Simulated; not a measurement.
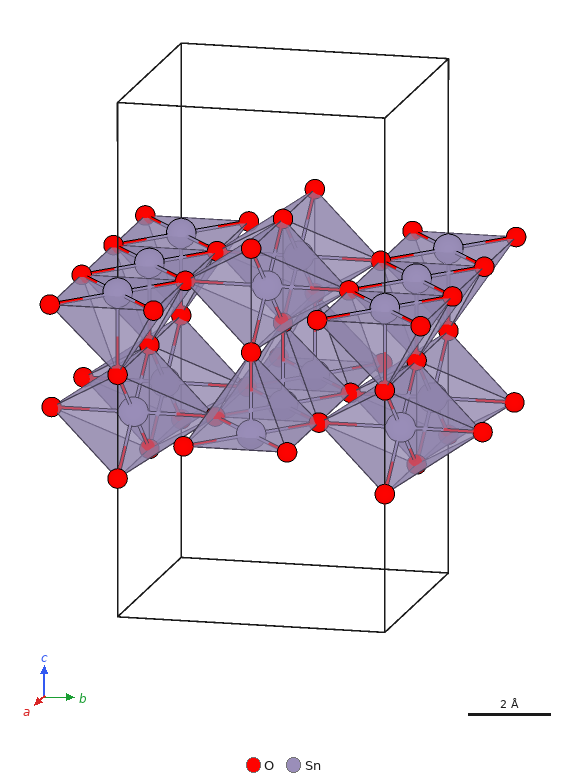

Fig. 1: The structure as given in the input (polyhedral view of the cell of the calculation, with the vacuum cut short, seen slightly off an axis; polyhedra are completed across the faces of the cell). An atom can appear more than once, as a periodic image.

Geometry relaxation of SnO2 (part 1 of 3)

SnO2 (slab, 24 atoms in the cell), computed with DFT PBE+D3(BJ), scalar-relativistic, plane waves, PAW, no spin polarisation.

The structure derives from an entry of the Crystallography Open Database. The input holds or restrains some coordinates. It belongs to a series of runs on one base structure; here: clean slab, lower planes held.

**Output**
```
Engine: dft, aarch64-unknown-linux-gnu
Pseudopotentials: kind: paw
Pseudopotential: O, paw, valence charge 6, recommended cutoff 420 eV (normal), O.paw
Pseudopotential: Sn, paw, valence charge 14, recommended cutoff 420 eV (normal), Sn.paw
Functional definition: PBE
  parameter kappa = 0.804
  parameter beta = 0.06672455060314922
  exchange = pbe_x(kappa = kappa, mu = beta*pi^2/3)
  correlation = pbe_c(beta = beta)
Crystal: 24 atoms, lattice volume = 964.161 Å³
Basis set: ecut = 420 eV, 18883 PW (Γ), exchange–correlation on 90×96×300 points (8 copies of the dense FFT grid, shifted against one another)
Bands: 128, of which v1, the nominal top of the filled ones, is band 104 counted from 1 (103 counted from 0)
Symmetry: 8 space group operations
k-points: 4 of 6
Non-local potential: O, projectors of the file, l = 0: 2, l = 1: 2, l = 2: 1
Non-local potential: Sn, projectors of the file, l = 0: 2, l = 1: 2, l = 2: 2, l = 3: 2
PAW form: soft (Blöchl's): semilocal exchange-correlation on the pseudo side does not see the compensation charge
PAW one-centre angular grid: O, 110 points (default); XC on 64 Gauss nodes
PAW one-centre angular grid: Sn, 590 points (default); XC on 64 Gauss nodes
Initial density: superposition of atomic densities (neutral atoms: chi_scale 0, normalization atom), corrected by the library's trained network
Initial wavefunctions: pseudopotential atomic-orbital guess
Functional: x = pbe(κ = 0.804, μ = 0.2195149727645171), c = pbe(β = 0.06672455060314922)
SCF iter   1: F=—  HF=-57268.061363 eV  |F-HF|=—  |Δ(HF+E_count)|=         —  Δρ=4.81e-3  dr2=3.83e-1  ethr=1.77e-3  p=0.000 e·Å  D=8.81e-14 V/Å  ΔV_dip=-0.00 eV  dr2_dipole=5.55e-8  V_vac-E_F(+/−)=6.58/6.58 eV  ⟨swp⟩=7.5  Hψ=2319  notcnv=0  defer=26
efield: sawtooth ramp at fractional position 0.9800 (placed from the atoms, in the widest stretch of the axis that holds none; the zero of the levels goes with the place), width 0.0400; the density the first Hamiltonian is built on has a dipole p = 0.000 e·Å; the dipole correction subtracts the counter field D = 8.81e-14 V/Å, which shifts the + side's vacuum level by -0.00 eV against the − side's; the planar-averaged density in the ramp window peaks in size at 9.5e-7 e/Å³
preconditioner: auto → Resta (q_TF=auto, 2.113 Å⁻¹)  ε∞=1.9  [insulator: Δε(μ)=0.493 eV  Ē_g=17.932 eV  σ=0.050 eV  W_gap=1.00  n_scr=146 (ndim 8)  ℏωp=17.2 eV  f_vac=0.651  D(μ)=0.00/eV (n_scr^D=0)  ε∞_Penn≈1.9  vacuum switching on, ρ_ref=2.3e-2 e/Å³]
SCF iter   2: F=—  HF=-57268.078422 eV  |F-HF|=—  |Δ(HF+E_count)|=   1.71e-2  Δρ=6.91e-3  dr2=5.43e-1  ethr=1.84e-4  p=0.000 e·Å  D=3.96e-5 V/Å  ΔV_dip=-0.00 eV  dr2_dipole=2.62e-7  V_vac-E_F(+/−)=6.54/6.54 eV  ⟨swp⟩=3.0  Hψ=835  notcnv=0  defer=76
SCF iter   3: F=—  HF=-57268.001716 eV  |F-HF|=—  |Δ(HF+E_count)|=   7.67e-2  Δρ=1.59e-3  dr2=1.23e-2  ethr=1.84e-4  p=0.000 e·Å  D=9.47e-6 V/Å  ΔV_dip=-0.00 eV  dr2_dipole=5.15e-9  V_vac-E_F(+/−)=6.61/6.61 eV  ⟨swp⟩=2.0  Hψ=661  notcnv=0  defer=76
SCF iter   4: F=—  HF=-57268.001212 eV  |F-HF|=—  |Δ(HF+E_count)|=   5.03e-4  Δρ=4.59e-4  dr2=2.94e-3  ethr=5.94e-6  p=0.000 e·Å  D=2.39e-6 V/Å  ΔV_dip=-0.00 eV  dr2_dipole=2.74e-8  V_vac-E_F(+/−)=6.65/6.65 eV  ⟨swp⟩=2.2  Hψ=902  notcnv=0  defer=76
SCF iter   5: F=—  HF=-57268.000735 eV  |F-HF|=—  |Δ(HF+E_count)|=   4.77e-4  Δρ=1.34e-4  dr2=2.13e-4  ethr=1.41e-6  p=-0.000 e·Å  D=-1.80e-5 V/Å  ΔV_dip=0.00 eV  dr2_dipole=9.02e-8  V_vac-E_F(+/−)=6.66/6.66 eV  ⟨swp⟩=2.0  Hψ=626  notcnv=0  defer=76
SCF iter   6: F=—  HF=-57268.000787 eV  |F-HF|=—  |Δ(HF+E_count)|=   5.19e-5  Δρ=6.13e-5  dr2=3.42e-5  ethr=1.02e-7  p=0.000 e·Å  D=4.73e-5 V/Å  ΔV_dip=-0.00 eV  dr2_dipole=5.51e-7  V_vac-E_F(+/−)=6.66/6.66 eV  ⟨swp⟩=2.8  Hψ=922  notcnv=0  defer=76
SCF iter   7: F=-57268.000793 eV  HF=-57268.000803 eV  |F-HF|=1.01e-5  |Δ(HF+E_count)|=   1.60e-5  Δρ=3.70e-5  dr2=1.50e-5  ethr=1.08e-8  p=-0.000 e·Å  D=-7.19e-5 V/Å  ΔV_dip=0.00 eV  dr2_dipole=1.31e-6  V_vac-E_F(+/−)=6.66/6.66 eV  ⟨swp⟩=19.2  Hψ=2930  notcnv=0
SCF 1 converged in 7 iterations: F = -57268.000793 eV  dr2 = 1.50e-5
  greatest PAW one-centre occupation: 0.996 electrons in one spin orbital (limit 2), on the Sn atom at site 5 (counted from 0), in its partial waves of l = 2
relax step   1: F+E_penalty+E_count = -57268.00079264 eV  Δ(F+E_penalty+E_count) = +0.000e0 eV  max|allowed force component| = 2.697e0 eV/Å  Δτ_max = 0.0000 Å  (7 SCF iters, dr2 threshold 2.25e-5 eV, accepted)
Initial density: handed on by an earlier stage of this run
Initial wavefunctions: those handed on with the density
iter 1 solved again at ethr=3.98e-4 eV; its pass at ethr=3.10e-3 eV (dr2=8.27e-1 eV) is discarded
SCF iter   1: F=—  HF=-57269.140924 eV  |F-HF|=—  |Δ(HF+E_count)|=         —  Δρ=1.08e-2  dr2=8.31e-1  ethr=3.98e-4  p=-0.000 e·Å  D=-7.08e-5 V/Å  ΔV_dip=0.00 eV  dr2_dipole=2.69e-2  V_vac-E_F(+/−)=6.64/6.64 eV  ⟨swp⟩=1.5  Hψ=1909  notcnv=0  defer=71
efield: sawtooth ramp at fractional position 0.9800 (handed on by an earlier solve), width 0.0400; the density the first Hamiltonian is built on has a dipole p = -0.000 e·Å; the dipole correction subtracts the counter field D = -7.08e-5 V/Å, which shifts the + side's vacuum level by +0.00 eV against the − side's; the planar-averaged density in the ramp window peaks in size at 1.6e-6 e/Å³
preconditioner: auto → Resta (q_TF=auto, 2.113 Å⁻¹)  ε∞=1.9  [insulator: Δε(μ)=0.390 eV  Ē_g=17.989 eV  σ=0.050 eV  W_gap=1.00  n_scr=146 (ndim 8)  ℏωp=17.2 eV  f_vac=0.651  D(μ)=0.00/eV (n_scr^D=0)  ε∞_Penn≈1.9  vacuum switching on, ρ_ref=2.3e-2 e/Å³]
SCF iter   2: F=—  HF=-57268.925399 eV  |F-HF|=—  |Δ(HF+E_count)|=   2.16e-1  Δρ=5.50e-3  dr2=1.65e-1  ethr=3.98e-4  p=-0.139 e·Å  D=-2.61e-2 V/Å  ΔV_dip=0.57 eV  dr2_dipole=5.58e-3  V_vac-E_F(+/−)=7.05/6.48 eV  ⟨swp⟩=2.8  Hψ=734  notcnv=0  defer=71
SCF iter   3: F=—  HF=-57268.905969 eV  |F-HF|=—  |Δ(HF+E_count)|=   1.94e-2  Δρ=3.37e-3  dr2=1.08e-1  ethr=7.94e-5  p=-0.060 e·Å  D=-1.12e-2 V/Å  ΔV_dip=0.25 eV  dr2_dipole=9.38e-3  V_vac-E_F(+/−)=6.84/6.60 eV  ⟨swp⟩=2.0  Hψ=831  notcnv=0  defer=76
SCF iter   4: F=—  HF=-57268.894895 eV  |F-HF|=—  |Δ(HF+E_count)|=   1.11e-2  Δρ=1.93e-3  dr2=4.36e-2  ethr=5.21e-5  p=-0.116 e·Å  D=-2.17e-2 V/Å  ΔV_dip=0.48 eV  dr2_dipole=3.45e-3  V_vac-E_F(+/−)=7.00/6.52 eV  ⟨swp⟩=2.0  Hψ=664  notcnv=0  defer=76
SCF iter   5: F=—  HF=-57268.888820 eV  |F-HF|=—  |Δ(HF+E_count)|=   6.08e-3  Δρ=5.19e-4  dr2=1.62e-3  ethr=2.10e-5  p=-0.095 e·Å  D=-1.78e-2 V/Å  ΔV_dip=0.39 eV  dr2_dipole=1.49e-5  V_vac-E_F(+/−)=6.98/6.59 eV  ⟨swp⟩=2.0  Hψ=756  notcnv=0  defer=76
SCF iter   6: F=—  HF=-57268.888860 eV  |F-HF|=—  |Δ(HF+E_count)|=   4.02e-5  Δρ=1.88e-4  dr2=2.66e-4  ethr=7.81e-7  p=-0.098 e·Å  D=-1.84e-2 V/Å  ΔV_dip=0.40 eV  dr2_dipole=1.16e-5  V_vac-E_F(+/−)=6.98/6.58 eV  ⟨swp⟩=2.0  Hψ=683  notcnv=0  defer=76
SCF iter   7: F=-57268.888850 eV  HF=-57268.888896 eV  |F-HF|=4.52e-5  |Δ(HF+E_count)|=   3.56e-5  Δρ=9.59e-5  dr2=9.29e-5  ethr=4.81e-8  p=-0.095 e·Å  D=-1.79e-2 V/Å  ΔV_dip=0.39 eV  dr2_dipole=3.32e-6  V_vac-E_F(+/−)=6.98/6.59 eV  ⟨swp⟩=19.8  Hψ=3217  notcnv=0
SCF 2 converged in 7 iterations: F = -57268.888850 eV  dr2 = 9.29e-5
  greatest PAW one-centre occupation: 0.996 electrons in one spin orbital (limit 2), on the Sn atom at site 15 (counted from 0), in its partial waves of l = 2
relax step   2: F+E_penalty+E_count = -57268.88885038 eV  Δ(F+E_penalty+E_count) = -8.881e-1 eV  max|allowed force component| = 9.084e-1 eV/Å  Δτ_max = 0.1730 Å  (7 SCF iters, dr2 threshold 1.00e-4 eV, accepted)
SCF iter   1: F=—  HF=-57268.978352 eV  |F-HF|=—  |Δ(HF+E_count)|=         —  Δρ=2.82e-3  dr2=5.79e-2  ethr=2.23e-4  p=-0.095 e·Å  D=-1.79e-2 V/Å  ΔV_dip=0.39 eV  dr2_dipole=5.28e-4  V_vac-E_F(+/−)=7.00/6.60 eV  ⟨swp⟩=3.8  Hψ=1026  notcnv=0  defer=72
efield: sawtooth ramp at fractional position 0.9800 (handed on by an earlier solve), width 0.0400; the density the first Hamiltonian is built on has a dipole p = -0.095 e·Å; the dipole correction subtracts the counter field D = -1.79e-2 V/Å, which shifts the + side's vacuum level by +0.39 eV against the − side's; the planar-averaged density in the ramp window peaks in size at 1.9e-6 e/Å³
preconditioner: auto → Resta (q_TF=auto, 2.113 Å⁻¹)  ε∞=1.9  [insulator: Δε(μ)=0.480 eV  Ē_g=18.044 eV  σ=0.050 eV  W_gap=1.00  n_scr=146 (ndim 8)  ℏωp=17.2 eV  f_vac=0.652  D(μ)=0.00/eV (n_scr^D=0)  ε∞_Penn≈1.9  vacuum switching on, ρ_ref=2.4e-2 e/Å³]
SCF iter   2: F=—  HF=-57268.960010 eV  |F-HF|=—  |Δ(HF+E_count)|=   1.83e-2  Δρ=1.24e-3  dr2=1.12e-2  ethr=2.78e-5  p=-0.071 e·Å  D=-1.33e-2 V/Å  ΔV_dip=0.29 eV  dr2_dipole=2.34e-4  V_vac-E_F(+/−)=6.90/6.61 eV  ⟨swp⟩=2.0  Hψ=822  notcnv=0  defer=72
SCF iter   3: F=—  HF=-57268.958660 eV  |F-HF|=—  |Δ(HF+E_count)|=   1.35e-3  Δρ=9.51e-4  dr2=9.03e-3  ethr=5.41e-6  p=-0.051 e·Å  D=-9.64e-3 V/Å  ΔV_dip=0.21 eV  dr2_dipole=7.42e-4  V_vac-E_F(+/−)=6.82/6.61 eV  ⟨swp⟩=2.0  Hψ=660  notcnv=0  defer=72
SCF iter   4: F=—  HF=-57268.957211 eV  |F-HF|=—  |Δ(HF+E_count)|=   1.45e-3  Δρ=3.16e-4  dr2=1.02e-3  ethr=4.34e-6  p=-0.066 e·Å  D=-1.24e-2 V/Å  ΔV_dip=0.27 eV  dr2_dipole=1.42e-4  V_vac-E_F(+/−)=6.88/6.60 eV  ⟨swp⟩=2.0  Hψ=648  notcnv=0  defer=72
SCF iter   5: F=—  HF=-57268.957108 eV  |F-HF|=—  |Δ(HF+E_count)|=   1.03e-4  Δρ=1.53e-4  dr2=1.88e-4  ethr=4.89e-7  p=-0.060 e·Å  D=-1.12e-2 V/Å  ΔV_dip=0.25 eV  dr2_dipole=5.18e-6  V_vac-E_F(+/−)=6.85/6.60 eV  ⟨swp⟩=2.0  Hψ=706  notcnv=0  defer=72
SCF iter   6: F=-57268.957084 eV  HF=-57268.957096 eV  |F-HF|=1.21e-5  |Δ(HF+E_count)|=   1.19e-5  Δρ=6.19e-5  dr2=2.88e-5  ethr=2.48e-8  p=-0.061 e·Å  D=-1.14e-2 V/Å  ΔV_dip=0.25 eV  dr2_dipole=5.73e-8  V_vac-E_F(+/−)=6.86/6.60 eV  ⟨swp⟩=17.0  Hψ=2898  notcnv=0
SCF 3 converged in 6 iterations: F = -57268.957084 eV  dr2 = 2.88e-5
relax step   3: F+E_penalty+E_count = -57268.95708358 eV  Δ(F+E_penalty+E_count) = -6.823e-2 eV  max|allowed force component| = 8.731e-2 eV/Å  Δτ_max = 0.0398 Å  (6 SCF iters, dr2 threshold 5.16e-5 eV, accepted)
SCF iter   1: F=—  HF=-57268.958553 eV  |F-HF|=—  |Δ(HF+E_count)|=         —  Δρ=5.28e-4  dr2=2.02e-3  ethr=8.68e-6  p=-0.061 e·Å  D=-1.14e-2 V/Å  ΔV_dip=0.25 eV  dr2_dipole=2.57e-5  V_vac-E_F(+/−)=6.85/6.60 eV  ⟨swp⟩=2.0  Hψ=894  notcnv=0  defer=62
efield: sawtooth ramp at fractional position 0.9800 (handed on by an earlier solve), width 0.0400; the density the first Hamiltonian is built on has a dipole p = -0.061 e·Å; the dipole correction subtracts the counter field D = -1.14e-2 V/Å, which shifts the + side's vacuum level by +0.25 eV against the − side's; the planar-averaged density in the ramp window peaks in size at 2.0e-6 e/Å³
preconditioner: auto → Resta (q_TF=auto, 2.113 Å⁻¹)  ε∞=1.9  [insulator: Δε(μ)=0.489 eV  Ē_g=18.031 eV  σ=0.050 eV  W_gap=1.00  n_scr=146 (ndim 8)  ℏωp=17.2 eV  f_vac=0.652  D(μ)=0.00/eV (n_scr^D=0)  ε∞_Penn≈1.9  vacuum switching on, ρ_ref=2.4e-2 e/Å³]
SCF iter   2: F=—  HF=-57268.958162 eV  |F-HF|=—  |Δ(HF+E_count)|=   3.91e-4  Δρ=3.17e-4  dr2=1.10e-3  ethr=9.72e-7  p=-0.057 e·Å  D=-1.06e-2 V/Å  ΔV_dip=0.23 eV  dr2_dipole=1.43e-4  V_vac-E_F(+/−)=6.84/6.61 eV  ⟨swp⟩=2.2  Hψ=796  notcnv=0  defer=63
SCF iter   3: F=—  HF=-57268.958029 eV  |F-HF|=—  |Δ(HF+E_count)|=   1.33e-4  Δρ=1.97e-4  dr2=3.96e-4  ethr=5.30e-7  p=-0.064 e·Å  D=-1.21e-2 V/Å  ΔV_dip=0.27 eV  dr2_dipole=4.34e-5  V_vac-E_F(+/−)=6.87/6.61 eV  ⟨swp⟩=2.0  Hψ=648  notcnv=0  defer=63
SCF iter   4: F=—  HF=-57268.957982 eV  |F-HF|=—  |Δ(HF+E_count)|=   4.75e-5  Δρ=9.96e-5  dr2=8.22e-5  ethr=1.91e-7  p=-0.062 e·Å  D=-1.17e-2 V/Å  ΔV_dip=0.26 eV  dr2_dipole=1.81e-6  V_vac-E_F(+/−)=6.86/6.60 eV  ⟨swp⟩=2.0  Hψ=612  notcnv=0  defer=63
SCF iter   5: F=—  HF=-57268.957876 eV  |F-HF|=—  |Δ(HF+E_count)|=   1.06e-4  Δρ=3.61e-5  dr2=7.38e-6  ethr=3.95e-8  p=-0.062 e·Å  D=-1.17e-2 V/Å  ΔV_dip=0.26 eV  dr2_dipole=3.67e-7  V_vac-E_F(+/−)=6.86/6.61 eV  ⟨swp⟩=2.0  Hψ=847  notcnv=0  defer=63
SCF iter   6: F=—  HF=-57268.957876 eV  |F-HF|=—  |Δ(HF+E_count)|=   3.33e-8  Δρ=1.24e-5  dr2=8.10e-7  ethr=3.55e-9  p=-0.062 e·Å  D=-1.17e-2 V/Å  ΔV_dip=0.26 eV  dr2_dipole=2.35e-9  V_vac-E_F(+/−)=6.86/6.61 eV  ⟨swp⟩=2.0  Hψ=620  notcnv=0  defer=63
iter 7 did not close the SCF: its close was put off until two iterations running show no level that it waits for move by more than its bar (scf_convergence_deferred on its scf_iter line)
SCF iter   7: F=-57268.957876 eV  HF=-57268.957876 eV  |F-HF|=2.03e-8  |Δ(HF+E_count)|=   1.24e-7  Δρ=3.28e-6  dr2=6.48e-8  ethr=4.81e-11  p=-0.062 e·Å  D=-1.16e-2 V/Å  ΔV_dip=0.26 eV  dr2_dipole=4.20e-10  V_vac-E_F(+/−)=6.86/6.61 eV  ⟨swp⟩=14.0  Hψ=2937  notcnv=0
iter 8 did not close the SCF: its close was put off until two iterations running show no level that it waits for move by more than its bar (scf_convergence_deferred on its scf_iter line)
SCF iter   8: F=-57268.957876 eV  HF=-57268.957876 eV  |F-HF|=3.60e-9  |Δ(HF+E_count)|=   3.23e-8  Δρ=1.31e-6  dr2=9.74e-9  ethr=3.12e-11  p=-0.062 e·Å  D=-1.16e-2 V/Å  ΔV_dip=0.26 eV  dr2_dipole=4.68e-11  V_vac-E_F(+/−)=6.86/6.61 eV  ⟨swp⟩=3.0  Hψ=1728  notcnv=0
SCF iter   9: F=-57268.957876 eV  HF=-57268.957876 eV  |F-HF|=1.11e-9  |Δ(HF+E_count)|=   6.02e-9  Δρ=5.67e-7  dr2=1.33e-9  ethr=4.68e-12  p=-0.062 e·Å  D=-1.16e-2 V/Å  ΔV_dip=0.26 eV  dr2_dipole=9.53e-14  V_vac-E_F(+/−)=6.86/6.61 eV  ⟨swp⟩=3.0  Hψ=1448  notcnv=0
SCF 4 converged in 9 iterations: F = -57268.957876 eV  dr2 = 1.33e-9
relax step   4: F+E_penalty+E_count = -57268.95787618 eV  Δ(F+E_penalty+E_count) = -7.926e-4 eV  max|allowed force component| = 2.925e-2 eV/Å  Δτ_max = 0.0100 Å  (9 SCF iters, accepted)
```

Cost: a run of the PBE+D3(BJ) relaxation behind this (24 atoms in its input) took 55 s on 4 threads of Intel Xeon Platinum 8488C (Sapphire Rapids), with a peak memory of 2.1 GiB. Command: `dft run input.yaml --threads 4 --pin off --max-ram 10240MiB --backend cpu --events-out ev --progress --plain --runs-dir out`. The host was shared with other jobs. The program was a development build.
